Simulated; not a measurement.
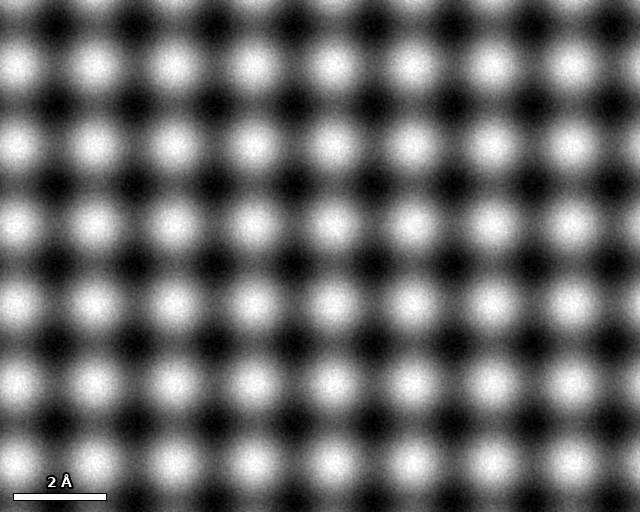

HAADF-like image of Ni (Fm-3m, No. 225) along [001]. Simulation: incoherent imaging, intensity Z^1.8 per atom, probe width 1.24 Å, thin sample. The probe carries 25 % of its weight in a tail 2.5 times as wide. Shot noise was added. Structure: coordinates from a relaxation with DFT r2SCAN, scalar-relativistic, plane waves, PAW.

Question: Interpret the image.

Answer: The columns repeat on a square net with a repeat of 1.74 Å (plane group p4mm). All columns are alike (Ni). The shortest distance between visible columns is 1.74 Å in projection. Along the beam the structure repeats every 3.48 Å (by the cell; the image doesn't show it).

Cost: the r2SCAN cell relaxation behind this took 77 s of wall time on one thread (processor not recorded). The program was a development build.
